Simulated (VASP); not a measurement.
PtTe₂: optical-spectrum calculation (part 2 of 3)

The same run, continued: PtTe₂ (P-3m1, 3 atoms in the cell); Kohn-Sham DFT of a periodic cell, PBE, VASP PAW PBE potentials, recommended, no spin polarisation (VASP 6.6.1); cutoff 520 eV, 18×18×11 k-mesh, Gaussian smearing of 0.05 eV. The structure derives from an entry of the Crystallography Open Database.

Geometry of the input (Å; fractional positions):
```
4.0506  -0.0000  -0.0000
-2.0253  3.5079  0.0000
-0.0000  0.0000  5.0784
Te 0.3333  0.6667  0.2677
Te 0.6667  0.3333  0.7323
Pt 0.0000  1.0000  1.0000
```

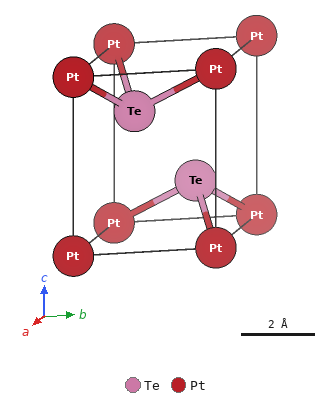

Figure 1. The structure (ball-and-stick view of the cell of the calculation, seen slightly off an axis).

Parts of OUTCAR, continued:
```
------------------------ aborting loop because EDIFF is reached ----------------------------------------

  FORCE on cell =-STRESS in cart. coord.  units (eV):
  Direction    XX          YY          ZZ          XY          YZ          ZX
  --------------------------------------------------------------------------------------
  -------------------------------------------------------------------------------------
  Total        1.7167471      1.7167471      1.7591583      0.0000000      0.0000000     -0.0000000
  in kB       38.1169051     38.1169051     39.0585604      0.0000000      0.0000000     -0.0000000
  external PRESSURE =      38.4307902 kB  Pullay stress =       0.0000000 kB

 VOLUME and BASIS-vectors are now :
 -----------------------------------------------------------------------------
  energy-cutoff  :      520.00
  volume of cell :       72.16
      direct lattice vectors                 reciprocal lattice vectors
     4.050595447  0.000000000  0.000000000     0.246877283  0.142534666  0.000000000
    -2.025297723  3.507918557  0.000000000     0.000000000  0.285069332  0.000000000
     0.000000000  0.000000000  5.078446698     0.000000000  0.000000000  0.196910603

 POSITION                                       TOTAL-FORCE (eV/Angst)
 -----------------------------------------------------------------------------------
     -0.00000      2.33861      1.35966         0.000000      0.000000     -0.038346
      2.02530      1.16931      3.71879         0.000000      0.000000      0.038346
      0.00000      0.00000      0.00000        -0.000000      0.000000      0.000000
 -----------------------------------------------------------------------------------
    total drift:                                0.000000     -0.000000      0.000000

  FREE ENERGIE OF THE ION-ELECTRON SYSTEM (eV)
  ---------------------------------------------------
  free  energy   TOTEN  =       -13.5116449407 eV

  energy  without entropy=      -13.5101460320  energy(sigma->0) =      -13.51089549

 electrical conductivity sigma (Mega S m-1) (frequency dependency in vasprun.xml)
  --------------------------------------------------------------------------------------
       0.041       0.000       0.000
       0.000       0.041       0.000
      -0.000      -0.000       0.031

  frequency dependent IMAGINARY DIELECTRIC FUNCTION (independent particle, no local field effects) density-density
     E(ev)      X         Y         Z        XY        YZ        ZX
  --------------------------------------------------------------------------------------------------------------
     0.00000     0.00000     0.00000     0.00000     0.00000     0.00000     0.00000
     0.49506    67.54433    67.54433    32.32491     0.00000     0.00000     0.00000
     0.99011    53.70810    53.70810    35.00025     0.00000    -0.00000     0.00000
     1.48517    47.43222    47.43222    31.03197     0.00000    -0.00000    -0.00000
     1.98023    30.63729    30.63729    32.78345     0.00000     0.00000    -0.00000
     2.47528    14.08229    14.08229    19.84948     0.00000    -0.00000    -0.00000
     2.97034     7.96852     7.96852    10.34802     0.00000    -0.00000    -0.00000
     3.46540     6.74004     6.74004     7.02665     0.00000     0.00000    -0.00000
     3.96046     7.95983     7.95983     8.81617     0.00000     0.00000    -0.00000
     4.45551     6.65066     6.65066     7.21107     0.00000     0.00000    -0.00000
     4.95057     5.58465     5.58465     6.57088     0.00000     0.00000    -0.00000
     5.44563     5.59543     5.59543     5.82780     0.00000     0.00000    -0.00000
     5.94068     5.27101     5.27101     4.56227     0.00000     0.00000    -0.00000
     6.43574     5.87814     5.87814     3.86273     0.00000    -0.00000     0.00000
     6.93080     6.04086     6.04086     2.89162     0.00000    -0.00000    -0.00000
     7.42585     4.14274     4.14274     3.61641     0.00000    -0.00000    -0.00000
     7.92091     3.51378     3.51378     4.86842     0.00000     0.00000     0.00000
     8.41597     3.42220     3.42220     4.89985     0.00000    -0.00000     0.00000
     8.91102     3.43203     3.43203     4.24187     0.00000     0.00000     0.00000
     9.40608     3.59490     3.59490     3.11574     0.00000    -0.00000     0.00000
     9.90114     3.95232     3.95232     3.01692     0.00000    -0.00000     0.00000
    10.39620     3.50411     3.50411     3.00222     0.00000     0.00000     0.00000
    10.89125     2.52637     2.52637     2.83160     0.00000    -0.00000     0.00000
    11.38631     2.38512     2.38512     2.56005     0.00000     0.00000     0.00000
    11.88137     1.97317     1.97317     2.17543     0.00000     0.00000     0.00000
    12.37642     1.73422     1.73422     1.95149     0.00000     0.00000    -0.00000
    12.87148     1.55901     1.55901     1.83557     0.00000     0.00000     0.00000
    13.36654     1.38610     1.38610     1.58951     0.00000    -0.00000    -0.00000
    13.86159     1.35374     1.35374     1.39259     0.00000    -0.00000    -0.00000
    14.35665     1.22859     1.22859     1.48366     0.00000     0.00000    -0.00000
    14.85171     1.07432     1.07432     1.27195     0.00000     0.00000    -0.00000
    15.34676     0.93365     0.93365     1.09777     0.00000    -0.00000    -0.00000
    15.84182     0.92552     0.92552     1.13980     0.00000    -0.00000    -0.00000
    16.33688     0.79156     0.79156     0.90471     0.00000    -0.00000    -0.00000
    16.83194     0.70771     0.70771     0.76128     0.00000    -0.00000    -0.00000
    17.32699     0.60159     0.60159     0.68957     0.00000    -0.00000    -0.00000
    17.82205     0.53616     0.53616     0.66948     0.00000     0.00000     0.00000
    18.31711     0.47798     0.47798     0.59276     0.00000    -0.00000    -0.00000
    18.81216     0.45991     0.45991     0.53974     0.00000     0.00000    -0.00000
    19.30722     0.43451     0.43451     0.51560     0.00000     0.00000    -0.00000
    19.80228     0.42587     0.42587     0.48886     0.00000    -0.00000    -0.00000
    20.29733     0.42192     0.42192     0.44491     0.00000    -0.00000     0.00000
    20.79239     0.40162     0.40162     0.42439     0.00000    -0.00000    -0.00000
    21.28745     0.36840     0.36840     0.39105     0.00000    -0.00000    -0.00000
    21.78250     0.34614     0.34614     0.37834     0.00000     0.00000    -0.00000
    22.27756     0.33358     0.33358     0.39482     0.00000     0.00000     0.00000
    22.77262     0.35286     0.35286     0.37336     0.00000     0.00000    -0.00000
    23.26768     0.31176     0.31176     0.35843     0.00000    -0.00000     0.00000
    23.76273     0.29119     0.29119     0.34708     0.00000    -0.00000     0.00000
    24.25779     0.28607     0.28607     0.31921     0.00000    -0.00000     0.00000
    24.75285     0.25196     0.25196     0.31261     0.00000     0.00000     0.00000
    25.24790     0.23080     0.23080     0.27070     0.00000     0.00000     0.00000
    25.74296     0.22120     0.22120     0.24101     0.00000     0.00000     0.00000
    26.23802     0.22735     0.22735     0.23755     0.00000    -0.00000     0.00000
    26.73307     0.21611     0.21611     0.20106     0.00000    -0.00000     0.00000
    27.22813     0.18610     0.18610     0.18987     0.00000     0.00000    -0.00000
    27.72319     0.16792     0.16792     0.16051     0.00000    -0.00000     0.00000
    28.21824     0.13901     0.13901     0.18692     0.00000     0.00000     0.00000
    28.71330     0.13020     0.13020     0.13623     0.00000    -0.00000    -0.00000
    29.20836     0.10480     0.10480     0.11565     0.00000     0.00000    -0.00000
    29.70342     0.07825     0.07825     0.08201     0.00000    -0.00000     0.00000
    30.19847     0.05620     0.05620     0.06491     0.00000    -0.00000     0.00000
    30.69353     0.04978     0.04978     0.03921     0.00000    -0.00000    -0.00000
    31.18859     0.04115     0.04115     0.02410     0.00000     0.00000     0.00000
    31.68364     0.03338     0.03338     0.01682     0.00000    -0.00000    -0.00000
    32.17870     0.02065     0.02065     0.00908     0.00000     0.00000    -0.00000
    32.67376     0.01087     0.01087     0.00583     0.00000    -0.00000    -0.00000
    33.16881     0.00499     0.00499     0.00403     0.00000    -0.00000     0.00000
    33.66387     0.00420     0.00420     0.00339     0.00000    -0.00000     0.00000
    34.15893     0.00415     0.00415     0.00372     0.00000     0.00000     0.00000
    34.65398     0.00369     0.00369     0.00350     0.00000     0.00000     0.00000
    35.14904     0.00337     0.00337     0.00339     0.00000    -0.00000     0.00000
    35.64410     0.00289     0.00289     0.00329     0.00000    -0.00000    -0.00000
    36.13916     0.00287     0.00287     0.00312     0.00000    -0.00000    -0.00000
    36.63421     0.00267     0.00267     0.00394     0.00000    -0.00000     0.00000
    37.12927     0.00235     0.00235     0.00400     0.00000    -0.00000     0.00000
    37.62433     0.00198     0.00198     0.00283     0.00000     0.00000     0.00000
    38.11938     0.00137     0.00137     0.00195     0.00000    -0.00000    -0.00000
    38.61444     0.00116     0.00116     0.00135     0.00000     0.00000    -0.00000
    39.10950     0.00097     0.00097     0.00110     0.00000    -0.00000    -0.00000
    39.60455     0.00086     0.00086     0.00090     0.00000    -0.00000    -0.00000
    40.09961     0.00078     0.00078     0.00080     0.00000    -0.00000    -0.00000
    40.59467     0.00073     0.00073     0.00075     0.00000    -0.00000    -0.00000
    41.08972     0.00069     0.00069     0.00071     0.00000    -0.00000    -0.00000
    41.58478     0.00066     0.00066     0.00067     0.00000    -0.00000    -0.00000
    42.07984     0.00063     0.00063     0.00064     0.00000    -0.00000    -0.00000
    42.57490     0.00060     0.00060     0.00061     0.00000    -0.00000    -0.00000
    43.06995     0.00058     0.00058     0.00059     0.00000    -0.00000    -0.00000
    43.56501     0.00055     0.00055     0.00056     0.00000    -0.00000    -0.00000
    44.06007     0.00053     0.00053     0.00054     0.00000    -0.00000    -0.00000
    44.55512     0.00051     0.00051     0.00052     0.00000    -0.00000    -0.00000
    45.05018     0.00049     0.00049     0.00050     0.00000    -0.00000    -0.00000
    45.54524     0.00047     0.00047     0.00048     0.00000    -0.00000    -0.00000
    46.04029     0.00045     0.00045     0.00046     0.00000    -0.00000    -0.00000
    46.53535     0.00044     0.00044     0.00044     0.00000    -0.00000    -0.00000
    47.03041     0.00042     0.00042     0.00043     0.00000    -0.00000    -0.00000
    47.52546     0.00041     0.00041     0.00041     0.00000    -0.00000    -0.00000
    48.02052     0.00039     0.00039     0.00040     0.00000    -0.00000    -0.00000
    48.51558     0.00038     0.00038     0.00038     0.00000    -0.00000    -0.00000
    49.01064     0.00037     0.00037     0.00037     0.00000    -0.00000    -0.00000

  frequency dependent      REAL DIELECTRIC FUNCTION (independent particle, no local field effects) density-density
     E(ev)        X           Y           Z          XY          YZ          ZX
  --------------------------------------------------------------------------------------------------------------
     0.00000    88.91355    88.91355    55.50090     0.00000    -0.00000    -0.00000
     0.49506    64.60340    64.60340    49.28298     0.00000     0.00000     0.00000
     0.99011    23.57668    23.57668    23.39122     0.00000     0.00000    -0.00000
     1.48517     4.73680     4.73680    16.35892     0.00000    -0.00000    -0.00000
     1.98023   -11.79690   -11.79690    -3.58362    -0.00000    -0.00000     0.00000
     2.47528   -10.54762   -10.54762    -7.43912    -0.00000     0.00000     0.00000
     2.97034    -6.12370    -6.12370    -5.35687    -0.00000     0.00000     0.00000
     3.46540    -1.42844    -1.42844    -1.78594    -0.00000     0.00000     0.00000
     3.96046    -0.69599    -0.69599     0.34467    -0.00000     0.00000     0.00000
     4.45551    -1.65191    -1.65191    -1.19800    -0.00000     0.00000     0.00000
     4.95057    -0.61500    -0.61500    -1.42425    -0.00000    -0.00000     0.00000
     5.44563    -0.07753    -0.07753    -0.99210    -0.00000     0.00000     0.00000
     5.94068     0.89107     0.89107    -1.53318    -0.00000    -0.00000     0.00000
     6.43574    -0.46758    -0.46758    -1.26760    -0.00000     0.00000     0.00000
     6.93080    -1.57351    -1.57351    -0.21716    -0.00000     0.00000     0.00000
     7.42585    -1.90048    -1.90048     0.92269    -0.00000     0.00000     0.00000
     7.92091    -1.26736    -1.26736     0.99000    -0.00000     0.00000     0.00000
     8.41597    -0.65240    -0.65240    -0.90047    -0.00000     0.00000     0.00000
     8.91102    -0.23211    -0.23211    -0.83951    -0.00000     0.00000     0.00000
     9.40608    -0.64417    -0.64417    -0.85082    -0.00000    -0.00000     0.00000
     9.90114    -0.70049    -0.70049    -0.54376    -0.00000     0.00000     0.00000
    10.39620    -1.87597    -1.87597    -1.04107    -0.00000     0.00000    -0.00000
    10.89125    -1.46579    -1.46579    -0.59906    -0.00000     0.00000     0.00000
    11.38631    -1.43722    -1.43722    -0.98268    -0.00000     0.00000     0.00000
    11.88137    -1.25592    -1.25592    -0.91831    -0.00000     0.00000    -0.00000
    12.37642    -1.09399    -1.09399    -0.82139    -0.00000     0.00000     0.00000
    12.87148    -1.12418    -1.12418    -0.81721    -0.00000     0.00000    -0.00000
    13.36654    -0.89393    -0.89393    -0.88570    -0.00000     0.00000     0.00000
    13.86159    -0.87409    -0.87409    -0.80537    -0.00000     0.00000     0.00000
    14.35665    -0.76580    -0.76580    -0.65051    -0.00000     0.00000     0.00000
    14.85171    -0.61064    -0.61064    -0.58721    -0.00000     0.00000     0.00000
    15.34676    -0.62710    -0.62710    -0.51078    -0.00000     0.00000     0.00000
    15.84182    -0.58691    -0.58691    -0.58903    -0.00000    -0.00000     0.00000
    16.33688    -0.48543    -0.48543    -0.52106    -0.00000     0.00000     0.00000
    16.83194    -0.40283    -0.40283    -0.46838    -0.00000     0.00000     0.00000
    17.32699    -0.36646    -0.36646    -0.36182    -0.00000     0.00000     0.00000
    17.82205    -0.30465    -0.30465    -0.26471    -0.00000     0.00000     0.00000
    18.31711    -0.17919    -0.17919    -0.17445    -0.00000     0.00000     0.00000
    18.81216    -0.10374    -0.10374    -0.16664    -0.00000     0.00000     0.00000
    19.30722    -0.01157    -0.01157    -0.05604    -0.00000     0.00000     0.00000
    19.80228     0.00188     0.00188    -0.01609    -0.00000     0.00000     0.00000
    20.29733     0.04887     0.04887     0.03632    -0.00000     0.00000     0.00000
    20.79239     0.06937     0.06937     0.06672    -0.00000     0.00000     0.00000
    21.28745     0.10113     0.10113     0.11268    -0.00000     0.00000     0.00000
    21.78250     0.14642     0.14642     0.15463    -0.00000     0.00000     0.00000
    22.27756     0.17792     0.17792     0.18308    -0.00000     0.00000     0.00000
    22.77262     0.20402     0.20402     0.19404    -0.00000     0.00000     0.00000
    23.26768     0.21798     0.21798     0.23452    -0.00000     0.00000     0.00000
    23.76273     0.22474     0.22474     0.21505    -0.00000     0.00000     0.00000
    24.25779     0.26511     0.26511     0.22971    -0.00000     0.00000     0.00000
    24.75285     0.26103     0.26103     0.24419    -0.00000     0.00000     0.00000
    25.24790     0.29623     0.29623     0.24538    -0.00000     0.00000     0.00000
    25.74296     0.32304     0.32304     0.27711    -0.00000     0.00000     0.00000
    26.23802     0.34136     0.34136     0.30056    -0.00000     0.00000     0.00000
    26.73307     0.33888     0.33888     0.29979    -0.00000     0.00000     0.00000
    27.22813     0.34315     0.34315     0.33151    -0.00000     0.00000     0.00000
    27.72319     0.35528     0.35528     0.34961    -0.00000     0.00000     0.00000
    28.21824     0.37432     0.37432     0.36747    -0.00000     0.00000     0.00000
    28.71330     0.38489     0.38489     0.33821    -0.00000     0.00000     0.00000
    29.20836     0.39720     0.39720     0.37429    -0.00000     0.00000     0.00000
    29.70342     0.41527     0.41527     0.39833    -0.00000     0.00000     0.00000
    30.19847     0.44414     0.44414     0.41232    -0.00000     0.00000     0.00000
    30.69353     0.47002     0.47002     0.43586    -0.00000     0.00000     0.00000
    31.18859     0.49553     0.49553     0.47390    -0.00000     0.00000     0.00000
    31.68364     0.50927     0.50927     0.49959    -0.00000     0.00000     0.00000
    32.17870     0.53127     0.53127     0.52766    -0.00000     0.00000     0.00000
    32.67376     0.55109     0.55109     0.55022    -0.00000     0.00000     0.00000
    33.16881     0.57496     0.57496     0.57198    -0.00000     0.00000     0.00000
    33.66387     0.59533     0.59533     0.59132    -0.00000     0.00000     0.00000
    34.15893     0.61223     0.61223     0.60802    -0.00000     0.00000     0.00000
    34.65398     0.62750     0.62750     0.62326    -0.00000     0.00000     0.00000
    35.14904     0.64115     0.64115     0.63742    -0.00000     0.00000     0.00000
    35.64410     0.65436     0.65436     0.65050    -0.00000     0.00000     0.00000
    36.13916     0.66623     0.66623     0.66245    -0.00000     0.00000     0.00000
    36.63421     0.67729     0.67729     0.67399    -0.00000     0.00000     0.00000
    37.12927     0.68765     0.68765     0.68374    -0.00000     0.00000     0.00000
    37.62433     0.69738     0.69738     0.69291    -0.00000     0.00000     0.00000
    38.11938     0.70692     0.70692     0.70252    -0.00000     0.00000     0.00000
    38.61444     0.71611     0.71611     0.71194    -0.00000     0.00000     0.00000
    39.10950     0.72468     0.72468     0.72079    -0.00000     0.00000     0.00000
    39.60455     0.73286     0.73286     0.72924    -0.00000     0.00000     0.00000
    40.09961     0.74062     0.74062     0.73719    -0.00000     0.00000     0.00000
    40.59467     0.74799     0.74799     0.74474    -0.00000     0.00000     0.00000
    41.08972     0.75500     0.75500     0.75192    -0.00000     0.00000     0.00000
    41.58478     0.76168     0.76168     0.75875    -0.00000     0.00000     0.00000
    42.07984     0.76807     0.76807     0.76526    -0.00000     0.00000     0.00000
    42.57490     0.77417     0.77417     0.77149    -0.00000     0.00000     0.00000
    43.06995     0.78001     0.78001     0.77744    -0.00000     0.00000     0.00000
    43.56501     0.78561     0.78561     0.78315    -0.00000     0.00000     0.00000
    44.06007     0.79098     0.79098     0.78862    -0.00000     0.00000     0.00000
    44.55512     0.79613     0.79613     0.79387    -0.00000     0.00000     0.00000
    45.05018     0.80109     0.80109     0.79891    -0.00000     0.00000     0.00000
    45.54524     0.80585     0.80585     0.80376    -0.00000     0.00000     0.00000
    46.04029     0.81043     0.81043     0.80842    -0.00000     0.00000     0.00000
    46.53535     0.81485     0.81485     0.81291    -0.00000     0.00000     0.00000
    47.03041     0.81910     0.81910     0.81724    -0.00000     0.00000     0.00000
    47.52546     0.82320     0.82320     0.82140    -0.00000     0.00000     0.00000
```

Time and hardware: the VASP run behind this (3 atoms in its input) took 2.3 min of wall time on 4 MPI ranks of Intel Xeon 6975P-C (Granite Rapids). Launch command: `mpirun -np 4 vasp_std > vasp.out`. The host was shared with other jobs, which can slow a run.
